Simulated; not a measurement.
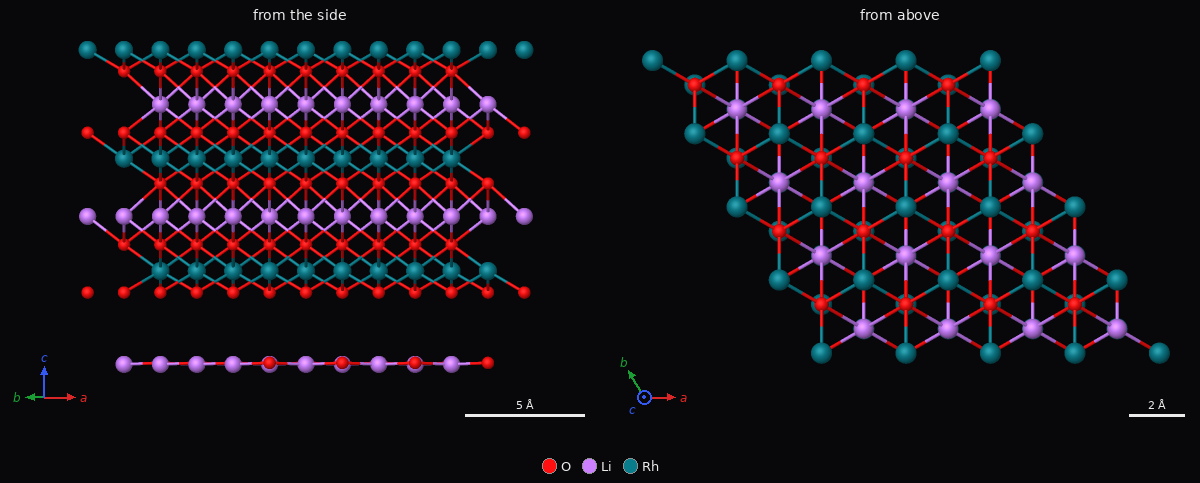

A ball-and-stick picture of a periodic slab, seen from the side and from above. The surface normal points up in side views; the vacuum is left out. 4×4 cells are drawn in the plane, with atoms at the edges repeated.

The cell holds 3 Li, 3 Rh, 6 O. The slab was cut from bulk LiRhO2 (R-3m).

### Are the two faces alike, and what ends them?

The top face ends in Rh, the bottom face in Li and O. The faces differ, so the slab can carry a dipole.

### What height do the atoms span?

About 13 Å from the lowest to the highest atom.

### Count the planes and say what each contains, starting at the top.

Eleven planes: Rh / O / Li / O / Rh / O / Li / O / Rh / O / LiO.

### Give the Miller indices of the face.

(0 0 1).

Level of theory and settings: DFT PBE, scalar-relativistic, plane waves, PAW, an energy cutoff of 420 eV, a 9×9×1 sampling of the Brillouin zone, Gaussian smearing of 0.05 eV, no spin polarisation.

### What is the work function on either side?

5.35 eV at the top and 6.76 eV at the bottom.

Its origin is a structure based on an entry of the Crystallography Open Database, from which, or from its relaxed cell, a slab was cut. The atoms were relaxed in a fixed cell with DFT PBE, scalar-relativistic, plane waves, PAW.

Run time: the PBE relaxation behind this (12 atoms in its input) needed 4.2 min (wall time) on one thread (processor not recorded). The program was a development build.
